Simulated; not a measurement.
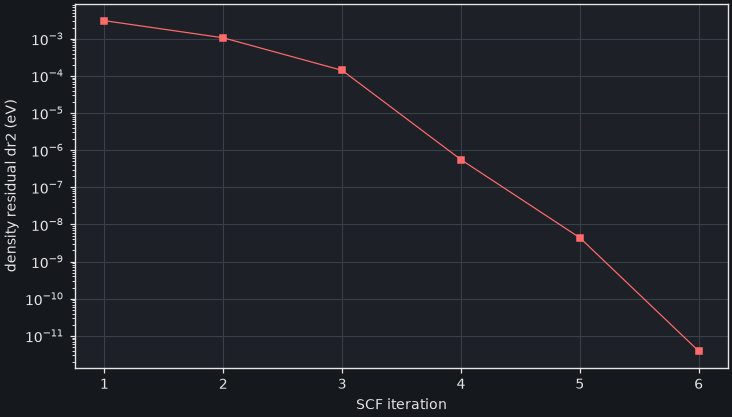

The plot shows the SCF iterations of a calculation: density residual dr2.

Al (1 atom in the cell), run with an electronic-structure code.

```
crystal:
  lattice:
    - [0.0, 2.0207284184, 2.0207284184]
    - [2.0207284184, 0.0, 2.0207284184]
    - [2.0207284184, 2.0207284184, 0.0]
  atoms:
    - { symbol: Al, position: [0.0, 0.0, 0.0] }
basis:
  ecutwfc: 420
kpoints:
  mp_grid: { grid: [18, 18, 18] }
hamiltonian:
  xc: lda
  hubbard: { sites: [{ species: Al, l: p, u_eff: 20.0 }] }
scf:
  occupations: { method: gaussian, width: 0.1 }
  max_iter: 50
output:
  forces: true
  eigenvalues: true
  stress: true
```

Run as:
```bash
dft run input.yaml --threads 1 --pin off --max-ram 2560MiB --backend cpu --events-out ev --progress --plain --runs-dir out
```

Q: Did the calculation converge?

A: The run converged; it took 6 iterations. The residual falls at every step.

Q: Is anything amiss with this input?

A: The input holds a fault (an enormous or negative U). The SCF closed all the same, which doesn't make the results meaningful for the real system.

A run of the calculation behind this needed 0.39 s of wall time on one thread of Intel Xeon Platinum 8259CL (Skylake/Cascade Lake), with a peak memory of 0.29 GiB. The host was shared, so the time is rough. The program was a development build.
